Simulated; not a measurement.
The compound is CuAgO₂ (space group C2/m, No. 12), taken as the input geometry of an electronic-structure calculation (not necessarily at equilibrium).

```xyz
8
Lattice="6.0756 0.0000 0.0000 0.0000 2.8088 0.0000 -1.8135 0.0000 5.5858" Properties=species:S:1:pos:R:3 pbc="T T T"
O     2.6554    1.4044    3.9045
O     4.6445    0.0000    1.6813
Ag    0.0000    0.0000    0.0000
Cu   -0.9068    1.4044    2.7929
O    -0.3824    0.0000    3.9045
O     1.6067    1.4044    1.6813
Ag    3.0378    1.4044    0.0000
Cu    2.1310    0.0000    2.7929
```

Bonds are taken as Ag–O below 2.5 Å and Cu–O below 2.1 Å. Simplification: prune 0- and 1-connected atoms, fold 2-connected ones into links.

What net does this leave?

The result is a binodal (3,4)-connected, two-periodic (layers) net: O is a 3-connected node; Cu is a 4-connected node, in the ratio 2:1. Ag becomes part of the edges. The layers lie parallel to (100).

```csv
node,links,point symbol,coordination sequence
O,3,4.6^2,3 7 10 13 17 20 23 27 30 33
Cu,4,4^2.6^2.8^2,4 6 10 14 16 20 24 26 30 34
```

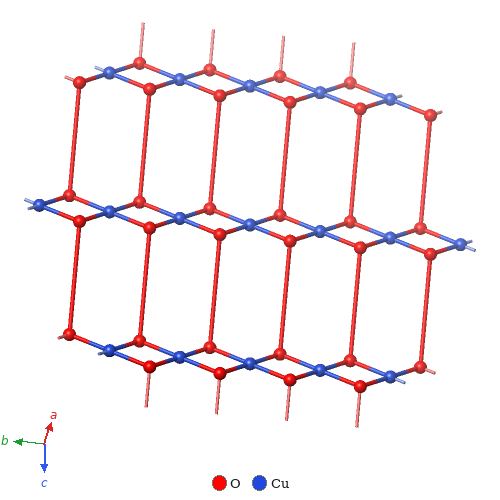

Nodes are coloured by element. One layer is drawn. Short stubs are edges that leave the cut-out.

Cost: the calculation behind this (4 atoms in its input) took 6.9 s (wall time) on 2 threads of Intel Xeon 6975P-C (Granite Rapids), with a peak memory of 0.58 GiB. The command was `dft run input.yaml --threads 2 --pin off --max-ram 5120MiB --backend cpu --events-out ev --progress --plain --runs-dir out`. The host was shared with other jobs. The program was a development build.
